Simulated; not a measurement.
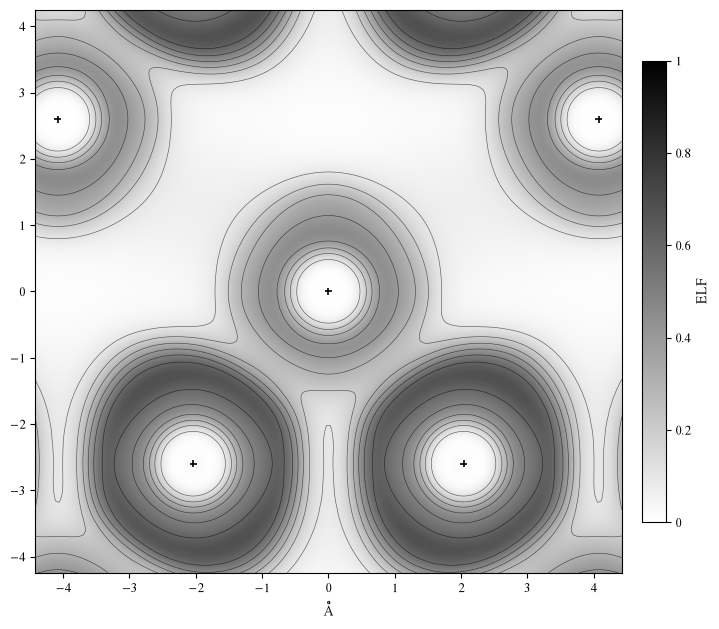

The electron localisation function on a plane through atoms (crosses mark nuclei in the plane).

These are results of an electronic-structure code, DFT PBE, scalar-relativistic, plane waves, PAW, not measurements.

Candidates:
A. VH (interface cell), a = 2.79 Å, b = 2.79 Å, c = 27.65 Å, α = 90.00°, β = 90.00°, γ = 120.00°. Computed pressure about −2 GPa in this cell; computed without spin polarisation.
B. TePb, a = 4.50 Å, b = 4.50 Å, c = 8.16 Å, α = 90.00°, β = 90.00°, γ = 120.00°. Space group P6₃/mmc; a generated structure, not necessarily the stable one.
C. SnTe, a = 6.41 Å, b = 6.41 Å, c = 6.41 Å, α = 90.00°, β = 90.00°, γ = 90.00°. Space group Fm-3m.

Which candidate gave the map?

Candidate B: TePb on the (110) plane of the conventional cell, which holds Pb and Te. Te–Pb (3.30 Å): the ELF peaks at about 0.65 in the valence shell of Te, 1.3 Å from its nucleus, and drops to about 0.25 between the two atoms.

Wall times: PBE cell relaxation (2 runs, 2 to 4 atoms), 14 to 47 s each on one thread; PBE single point (24 atoms), 2 min on 2 threads. They ran on Arm Neoverse V2. This isn't a like-for-like benchmark. The hosts were shared with other jobs. The program was a development build.
